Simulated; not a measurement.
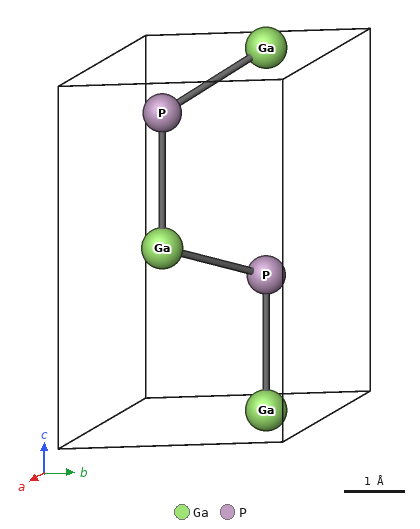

An orthographic ball-and-stick view of the structure, slightly off an axis. The conventional unit cell is outlined; an atom on or near a face, edge or corner is repeated at each equivalent position.

In words:

- The formula is GaP.
- Space group: P6_3mc (No. 186). Lattice: primitive hexagonal.
- The structure is of the kind named wurtzite.
- One cell contains 2 Ga, 2 P, 4 atoms in all.
- Ga is linked to four P in a tetrahedral arrangement at about 2.3 Å. Each P has four Ga in a tetrahedral arrangement at about 2.3 Å.
- The bonds build a three-dimensional framework.

It goes back to a structure listed in the Materials Project. Earlier steps of the study may have refined or changed the cell and positions. An electronic-structure calculation with the program was run on it.

At this level of theory the cell isn't at rest (compressed, at 4 GPa), so its distances can differ from those at equilibrium, the more so the softer the solid.

Time and hardware: the run behind this (4 atoms in its input, 3 SCF iterations) took 45 s of wall time on one thread of Arm Neoverse V1, with a peak memory of 0.52 GiB. The host was shared with other jobs. The program was a development build.
